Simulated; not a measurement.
Geometry relaxation of CHSi6 (part 1 of 3)

- system: CHSi6 (slab, 8 atoms in the cell)
- method: DFT PBEsol, scalar-relativistic, plane waves, PAW, spin-polarised

The structure derives from a Materials Project entry. The input holds or restrains some coordinates. It belongs to a series of runs on one base structure; here: CH put at a hollow Si-Si site.

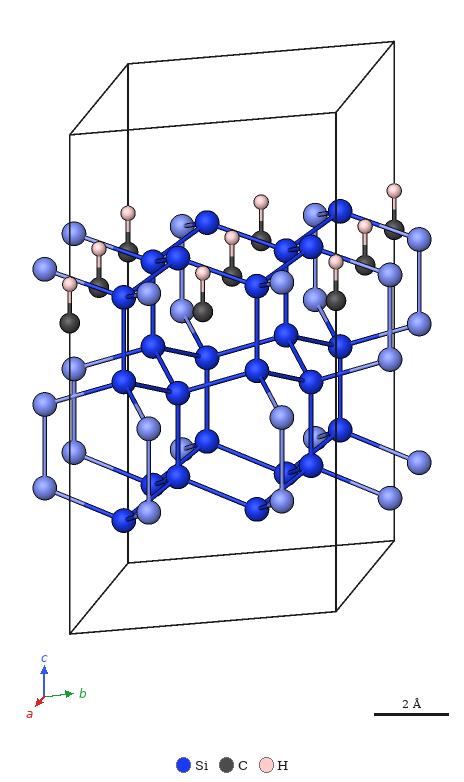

The starting structure (ball-and-stick view of the 2 × 2 repeat of the cell, with the vacuum cut short, seen slightly off an axis; neighbours outside the cell are drawn fainter). An atom can appear more than once, as a periodic image.

Results in brief:

```tsv
quantity	value
outcome	converged under the restraints of the input
electrons treated	29
free energy	−3985.7839 eV
work function, top face	4.60 eV
work function, bottom face	4.68 eV
Fermi energy	−0.477 eV
gap on the k-point mesh	none (metallic)
net moment of the cell	1.02 μB
integrated absolute moment	1.04 μB
final volume	344.89 Å³
work function (upper face)	4.60 eV
largest force (length of the vector) at the end, held atoms and coordinates included	0.587 eV/Å
hardware	1 thread of Intel Xeon (Sapphire Rapids), 64 GiB of memory available, shared host
wall time	2.8 min
peak memory	0.69 GiB
```

Notes:

Notes on the run: the exchange-correlation potential is rough where the density is thin.

Input file:
```yaml
crystal:
  lattice:
    - [3.824888353, 0.0, 0.0]
    - [-1.9124441765, 3.3124504803, 0.0]
    - [0.0, 0.0, 27.2211317404]
  atoms:
    - { symbol: Si, position: [0.6666666667, 0.3333333333, 0.3122574066] }
    - { symbol: Si, position: [0.3333333333, 0.6666666667, 0.3415299164] }
    - { symbol: Si, position: [0.3333333333, 0.6666666667, 0.4284226886] }
    - { symbol: Si, position: [0.6666666667, 0.3333333333, 0.4564202393] }
    - { symbol: Si, position: [0.6666666667, 0.3333333333, 0.5443410654] }
    - { symbol: Si, position: [0.3333333333, 0.6666666667, 0.5689762193] }
    - { symbol: C, position: [0.0, 0.0, 0.5337095005], spin: 1.0 }
    - { symbol: H, position: [0.0, 0.0, 0.5741192825] }
basis:
  ecutwfc: 420
kpoints:
  mp_grid: { grid: [9, 9, 1] }
hamiltonian:
  xc: pbesol
scf:
  occupations: { method: gaussian, width: 0.05 }
output:
  forces: true
  eigenvalues: true
  populations: true
  write_density: true
  write_potential: true
  elf: true
  volumetric_format: npy
magnetization:
  spin_polarized: true
relax:
  adjacent_minimum: "off"
  f_tol: 0.03
  max_steps: 70
  constraints: [{ sites: [0, 1, 2] }]
efield:
  axis: 3
  dipole_correction: true
  ramp_width: 0.04
```

Run as:
```bash
dft run input.yaml --threads 1 --pin off --max-ram 2560MiB --backend cpu --events-out ev --progress --plain --runs-dir out
```

Output:
```
Engine: dft, x86_64-unknown-linux-gnu
Pseudopotentials: kind: paw
Pseudopotential: Si, paw, valence charge 4, recommended cutoff 420 eV (normal), Si.paw
Pseudopotential: C, paw, valence charge 4, recommended cutoff 420 eV (normal), C.paw
Pseudopotential: H, paw, valence charge 1, recommended cutoff 420 eV (normal), H.paw
Functional definition: PBEsol
  exchange = pbesol_x
  correlation = pbesol_c
Crystal: 8 atoms, lattice volume = 344.885 Å³
Basis set: ecut = 420 eV, 6739 PW (Γ), exchange–correlation on 54×54×384 points (8 copies of the dense FFT grid, shifted against one another)
Bands: 23, of which v1, the nominal top of the filled ones, is band 15 counted from 1 (14 counted from 0)
Symmetry: 6 space group operations
k-points: 12 of 81 (time reversal used)
Non-local potential: Si, projectors of the file, l = 0: 2, l = 1: 2, l = 2: 2
Non-local potential: C, projectors of the file, l = 0: 2, l = 1: 2, l = 2: 1
Non-local potential: H, projectors of the file, l = 0: 2, l = 1: 1
PAW form: soft (Blöchl's): semilocal exchange-correlation on the pseudo side does not see the compensation charge
PAW frozen core: Si, regenerated for the run's functional, and the local potential with it (the file was generated under x = pbe(κ = 0.804, μ = 0.2195149727645171), c = pbe(β = 0.06672455060314922))
PAW frozen core: C, regenerated for the run's functional, and the local potential with it (the file was generated under x = pbe(κ = 0.804, μ = 0.2195149727645171), c = pbe(β = 0.06672455060314922))
PAW one-centre angular grid: Si, 110 points (default); XC on 64 Gauss nodes
PAW one-centre angular grid: C, 110 points (default); XC on 64 Gauss nodes
PAW one-centre angular grid: H, 110 points (default); XC on 64 Gauss nodes
Initial density: superposition of atomic densities (neutral atoms: chi_scale 0, normalization atom)
Starting moments: Σ|m| = 1 μB on 1 of 8 sites
Initial wavefunctions: pseudopotential atomic-orbital guess
Functional: x = pbesol(κ = 0.804, μ = 0.12345679012345678), c = pbesol(β = 0.046)
SCF iter   1: F=—  HF=-3986.690217 eV  |F-HF|=—  |Δ(HF+E_count)|=         —  Δρ=2.45e-2 (↑1.65e-2 ↓2.45e-2)  dr2=2.21e1  dr2_m=1.39e-1  M=0.336 μB ∫|m|=0.388 μB  β_m=0.30  ethr=3.10e-3  p=0.000 e·Å  D=4.00e-7 V/Å  ΔV_dip=-0.00 eV  dr2_dipole=4.12e0  V_vac-E_F(+/−)=6.80/6.80 eV  ⟨swp⟩=10.6  Hψ=4249  notcnv=0  defer=8
efield: sawtooth ramp at fractional position 0.9232 (placed from the atoms, in the widest stretch of the axis that holds none; the zero of the levels goes with the place), width 0.0400; the density the first Hamiltonian is built on has a dipole p = 0.000 e·Å; the dipole correction subtracts the counter field D = 4.00e-7 V/Å, which shifts the + side's vacuum level by -0.00 eV against the − side's; the planar-averaged density in the ramp window peaks in size at 5.9e-7 e/Å³
preconditioner: auto → none  [insulator: Δε(μ)=0.131 eV  Ē_g=8.694 eV  σ=0.050 eV  W_gap=0.58  n_scr=14 (ndim 8)  ℏωp=10.7 eV  f_vac=0.572  D(μ)=2.48/eV (n_scr^D=8)  ε∞_Penn≈2.5]
SCF iter   2: F=—  HF=-4057.098914 eV  |F-HF|=—  |Δ(HF+E_count)|=    7.04e1  Δρ=6.53e-2 (↑6.53e-2 ↓5.58e-2)  dr2=3.05e3  dr2_m=1.85e-1  M=0.102 μB ∫|m|=0.134 μB  β_m=0.30  ethr=3.10e-3  p=-1.188 e·Å  D=-6.23e-1 V/Å  ΔV_dip=16.97 eV  dr2_dipole=1.99e3  V_vac-E_F(+/−)=13.44/-3.53 eV  ⟨swp⟩=20.0  Hψ=7157  notcnv=0  defer=71  κ⁻¹=1.0e0(r=1)
preconditioner: auto → LDOS  [metal: Δε(μ)=0.036 eV  Ē_g=7.985 eV  σ=0.050 eV  W_gap=0.37  n_scr=14 (ndim 8)  ℏωp=10.7 eV  f_vac=0.581  D(μ)=5.73/eV (n_scr^D=14)]
spin=Collinear: LDOS preconditioning applied to the charge; magnetization (m = ρ↑ − ρ↓) channel mixes plain (no charge-response kernel on spin).
SCF iter   3: F=—  HF=-3985.154729 eV  |F-HF|=—  |Δ(HF+E_count)|=    7.19e1  Δρ=1.25e-2 (↑9.63e-3 ↓1.25e-2)  dr2=2.26e0  dr2_m=5.37e-2  M=0.243 μB ∫|m|=0.289 μB  β_m=0.30  ethr=3.10e-3  p=0.013 e·Å  D=6.98e-3 V/Å  ΔV_dip=-0.19 eV  dr2_dipole=1.70e-1  V_vac-E_F(+/−)=5.99/6.21 eV  ⟨swp⟩=9.8  Hψ=4173  notcnv=0  defer=63  κ⁻¹=1.5e-4(r=2)
SCF iter   4: F=—  HF=-3984.825522 eV  |F-HF|=—  |Δ(HF+E_count)|=   3.29e-1  Δρ=6.86e-3 (↑6.57e-3 ↓6.86e-3)  dr2=5.55e-1  dr2_m=3.74e-2  M=0.255 μB ∫|m|=0.306 μB  β_m=0.30  ethr=3.10e-3  p=0.018 e·Å  D=9.53e-3 V/Å  ΔV_dip=-0.26 eV  dr2_dipole=3.29e-4  V_vac-E_F(+/−)=5.46/5.74 eV  ⟨swp⟩=3.3  Hψ=1092  notcnv=0  defer=52  κ⁻¹=9.9e-6(r=3)
SCF iter   5: F=—  HF=-3984.728804 eV  |F-HF|=—  |Δ(HF+E_count)|=   9.67e-2  Δρ=3.82e-3 (↑3.82e-3 ↓2.58e-3)  dr2=9.89e-2  dr2_m=2.49e-2  M=0.363 μB ∫|m|=0.389 μB  β_m=0.30  ethr=1.91e-3  p=0.041 e·Å  D=2.17e-2 V/Å  ΔV_dip=-0.59 eV  dr2_dipole=2.74e-3  V_vac-E_F(+/−)=4.77/5.37 eV  ⟨swp⟩=3.5  Hψ=1031  notcnv=0  defer=54  κ⁻¹=8.1e-7(r=4)
SCF iter   6: F=—  HF=-3984.743431 eV  |F-HF|=—  |Δ(HF+E_count)|=   1.46e-2  Δρ=2.90e-3 (↑2.90e-3 ↓2.49e-3)  dr2=8.29e-2  dr2_m=1.98e-2  M=0.473 μB ∫|m|=0.493 μB  β_m=0.30  ethr=3.41e-4  p=0.052 e·Å  D=2.75e-2 V/Å  ΔV_dip=-0.75 eV  dr2_dipole=4.37e-4  V_vac-E_F(+/−)=4.75/5.50 eV  ⟨swp⟩=3.0  Hψ=753  notcnv=0  defer=52  κ⁻¹=5.9e-7(r=5)
SCF iter   7: F=—  HF=-3984.757297 eV  |F-HF|=—  |Δ(HF+E_count)|=   1.39e-2  Δρ=2.59e-3 (↑2.59e-3 ↓2.15e-3)  dr2=6.70e-2  dr2_m=1.54e-2  M=0.539 μB ∫|m|=0.555 μB  β_m=0.30  ethr=2.86e-4  p=0.051 e·Å  D=2.65e-2 V/Å  ΔV_dip=-0.72 eV  dr2_dipole=5.54e-4  V_vac-E_F(+/−)=4.72/5.44 eV  ⟨swp⟩=1.0  Hψ=511  notcnv=0  defer=51  κ⁻¹=8.9e-8(r=6)
SCF iter   8: F=—  HF=-3984.766740 eV  |F-HF|=—  |Δ(HF+E_count)|=   9.44e-3  Δρ=2.27e-3 (↑1.57e-3 ↓2.27e-3)  dr2=2.23e-2  dr2_m=1.11e-2  M=0.567 μB ∫|m|=0.583 μB  β_m=1.19  ethr=2.31e-4  p=0.032 e·Å  D=1.68e-2 V/Å  ΔV_dip=-0.46 eV  dr2_dipole=3.53e-3  V_vac-E_F(+/−)=4.60/5.05 eV  ⟨swp⟩=4.1  Hψ=871  notcnv=0  defer=54
Mixer restart at iter 8: flushing history
spin-set hold released at iteration 8 (site moments contracting): the magnetisation degrees of freedom join the quasi-Newton model from the next iteration; the mixer history was flushed
SCF iter   9: F=—  HF=-3984.804729 eV  |F-HF|=—  |Δ(HF+E_count)|=   3.80e-2  Δρ=1.09e-3 (↑8.92e-4 ↓1.09e-3)  dr2=1.59e-2  dr2_m=2.70e-3  M=0.726 μB ∫|m|=0.740 μB  β_m=0.41  ethr=7.68e-5  p=0.029 e·Å  D=1.51e-2 V/Å  ΔV_dip=-0.41 eV  dr2_dipole=2.68e-4  V_vac-E_F(+/−)=4.66/5.07 eV  ⟨swp⟩=3.0  Hψ=1143  notcnv=0  defer=55
density mixer auto → msr1: a metal under ldos (density of states about μ 0.89 of a free-electron gas's, 14 screened modes)
SCF iter  10: F=—  HF=-3984.807325 eV  |F-HF|=—  |Δ(HF+E_count)|=   2.60e-3  Δρ=8.50e-4 (↑7.78e-4 ↓8.50e-4)  dr2=7.01e-3  dr2_m=1.92e-3  M=0.743 μB ∫|m|=0.759 μB  β_m=0.71  ethr=5.47e-5  p=0.026 e·Å  D=1.34e-2 V/Å  ΔV_dip=-0.36 eV  dr2_dipole=8.92e-5  V_vac-E_F(+/−)=4.67/5.03 eV  ⟨swp⟩=1.0  Hψ=568  notcnv=0  defer=55
SCF iter  11: F=—  HF=-3984.815702 eV  |F-HF|=—  |Δ(HF+E_count)|=   8.38e-3  Δρ=2.26e-4 (↑1.69e-4 ↓2.26e-4)  dr2=2.82e-3  dr2_m=7.96e-5  M=0.810 μB ∫|m|=0.836 μB  β_m=0.78  ethr=2.42e-5  p=0.018 e·Å  D=9.70e-3 V/Å  ΔV_dip=-0.26 eV  dr2_dipole=8.88e-4  V_vac-E_F(+/−)=4.66/4.93 eV  ⟨swp⟩=3.4  Hψ=1020  notcnv=0  defer=57
SCF iter  12: F=—  HF=-3984.815764 eV  |F-HF|=—  |Δ(HF+E_count)|=   6.21e-5  Δρ=1.30e-4 (↑1.30e-4 ↓1.08e-4)  dr2=2.08e-3  dr2_m=2.38e-5  M=0.812 μB ∫|m|=0.841 μB  β_m=0.78  ethr=9.74e-6  p=0.018 e·Å  D=9.59e-3 V/Å  ΔV_dip=-0.26 eV  dr2_dipole=7.87e-4  V_vac-E_F(+/−)=4.67/4.93 eV  ⟨swp⟩=1.7  Hψ=699  notcnv=0  defer=55
SCF iter  13: F=—  HF=-3984.815759 eV  |F-HF|=—  |Δ(HF+E_count)|=   5.87e-6  Δρ=1.12e-4 (↑1.12e-4 ↓9.17e-5)  dr2=1.23e-3  dr2_m=1.65e-5  M=0.812 μB ∫|m|=0.842 μB  β_m=0.75  ethr=7.17e-6  p=0.017 e·Å  D=9.14e-3 V/Å  ΔV_dip=-0.25 eV  dr2_dipole=3.68e-4  V_vac-E_F(+/−)=4.67/4.92 eV  ⟨swp⟩=1.0  Hψ=512  notcnv=0  defer=55
SCF iter  14: F=—  HF=-3984.815752 eV  |F-HF|=—  |Δ(HF+E_count)|=   7.06e-6  Δρ=4.69e-5 (↑3.65e-5 ↓4.69e-5)  dr2=1.43e-4  dr2_m=2.29e-6  M=0.809 μB ∫|m|=0.838 μB  β_m=0.70  ethr=4.23e-6  p=0.017 e·Å  D=9.04e-3 V/Å  ΔV_dip=-0.25 eV  dr2_dipole=5.10e-5  V_vac-E_F(+/−)=4.67/4.91 eV  ⟨swp⟩=1.5  Hψ=598  notcnv=0  defer=55
SCF iter  15: F=—  HF=-3984.815743 eV  |F-HF|=—  |Δ(HF+E_count)|=   8.58e-6  Δρ=1.84e-5 (↑1.84e-5 ↓1.81e-5)  dr2=2.91e-6  dr2_m=7.79e-7  M=0.808 μB ∫|m|=0.838 μB  β_m=0.78  ethr=7.76e-8  p=0.017 e·Å  D=8.79e-3 V/Å  ΔV_dip=-0.24 eV  dr2_dipole=1.13e-7  V_vac-E_F(+/−)=4.67/4.91 eV  ⟨swp⟩=30.5  Hψ=8104  notcnv=0
SCF iter  16: F=—  HF=-3984.815746 eV  |F-HF|=—  |Δ(HF+E_count)|=   2.85e-6  Δρ=5.62e-6 (↑4.98e-6 ↓5.62e-6)  dr2=7.31e-7  dr2_m=4.52e-8  M=0.808 μB ∫|m|=0.839 μB  β_m=0.74  ethr=1.00e-8  p=0.017 e·Å  D=8.85e-3 V/Å  ΔV_dip=-0.24 eV  dr2_dipole=6.06e-9  V_vac-E_F(+/−)=4.67/4.91 eV  ⟨swp⟩=15.7  Hψ=5101  notcnv=0
SCF iter  17: F=-3984.815746 eV  HF=-3984.815746 eV  |F-HF|=3.84e-8  |Δ(HF+E_count)|=   7.24e-8  Δρ=1.84e-6 (↑1.84e-6 ↓1.66e-6)  dr2=7.40e-8  dr2_m=6.39e-9  M=0.808 μB ∫|m|=0.839 μB  ethr=2.52e-9  p=0.017 e·Å  D=8.84e-3 V/Å  ΔV_dip=-0.24 eV  dr2_dipole=3.54e-9  V_vac-E_F(+/−)=4.67/4.91 eV  ⟨swp⟩=11.9  Hψ=3970  notcnv=0
SCF 1 converged in 17 iterations: F = -3984.815746 eV  dr2 = 7.40e-8
  greatest PAW one-centre occupation: 0.715 electrons in one spin orbital (limit 2), on the Si atom at site 5 (counted from 0), in its partial waves of l = 0
relax step   1: F+E_penalty+E_count = -3984.81574583 eV  Δ(F+E_penalty+E_count) = +0.000e0 eV  max|allowed force component| = 2.168e0 eV/Å  Δτ_max = 0.0000 Å  (17 SCF iters, dr2 threshold 2.25e-5 eV, accepted)
Initial density: handed on by an earlier stage of this run
Starting moments: Σ|m| = 1 μB on 1 of 8 sites; this step starts from the density that it was given
Initial wavefunctions: those handed on with the density
iter 1 solved again at ethr=9.23e-4 eV; its pass at ethr=3.10e-3 eV (dr2=2.68e-1 eV) is discarded
```
